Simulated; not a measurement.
Here is a crystal structure:

```
B N
1.0
     2.49035    0.00000    0.00000
    -1.24517    2.15670    0.00000
     0.00000    0.00000    8.76757
B N
3 3
Cartesian
  1.2452 0.7189 2.8517
  0.0000 1.4378 5.7742
  0.0000 0.0000 8.6967
  0.0000 0.0000 2.8404
  1.2452 0.7189 5.7629
  0.0000 1.4378 8.6854
```

**Describe what this structure looks like.**

The material is BN. The lattice is rhombohedral (trigonal R) and the space group R3m (No. 160). Content of the cell: 3 B, 3 N (Z = 3). The polyhedra are BN3 triangles; they share corners. B is linked to three N in a trigonal planar arrangement at 1.44 Å. N is coordinated by three B in a trigonal planar arrangement at 1.44 Å. The contacts within bonding distance build BN layers parallel to (001).

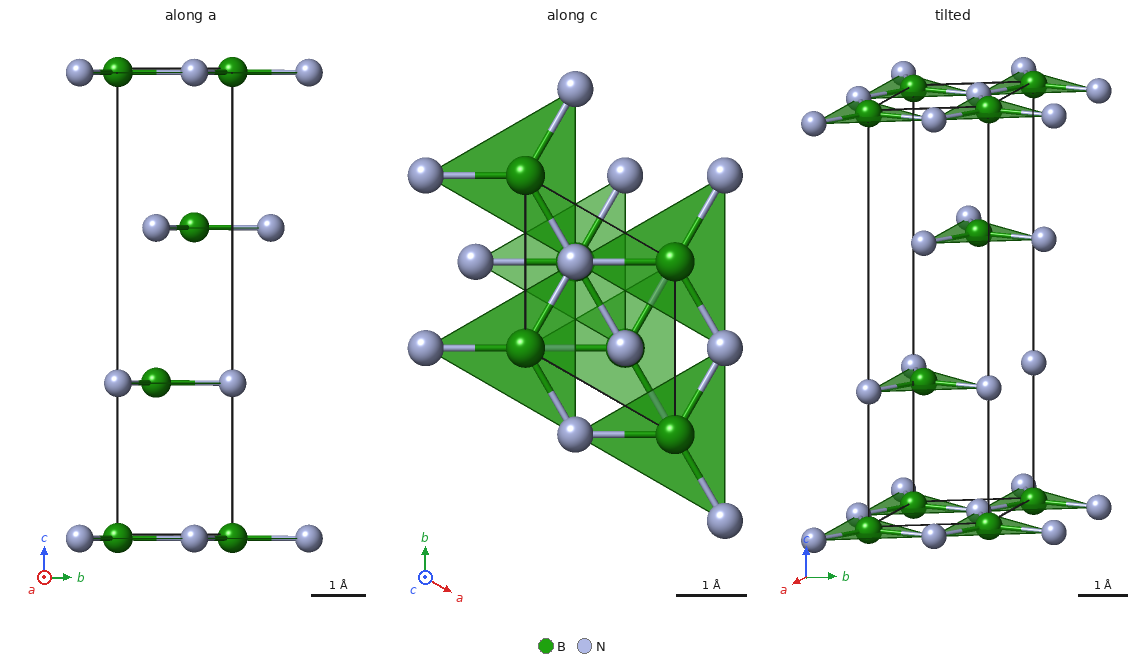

Crystal structure, polyhedral style, seen along the a axis, along the c axis and slightly off an axis. One conventional unit cell is framed, with atoms on its boundary repeated. Some atoms of the next cells are drawn as well. Colours: boron green, nitrogen light blue.

Source of the structure: a structure listed in the Materials Project. It was relaxed at fixed volume with DFT PBEsol+D3(BJ), scalar-relativistic, plane waves, PAW.

At this level of theory the cell isn't at rest (compressed, at 5 GPa), so its distances can differ from those at equilibrium, the more so the softer the solid.

Time and hardware: the PBEsol+D3(BJ) fixed-volume relaxation behind this (2 atoms in its input) took 95 s of wall time on one thread of Arm Neoverse V1, with a peak memory of 0.47 GiB. Launch command: `dft run input.yaml --threads 1 --pin off --max-ram 2560MiB --backend cpu --events-out ev --progress --plain --runs-dir out`. The host was shared with other jobs. The program was a development build.
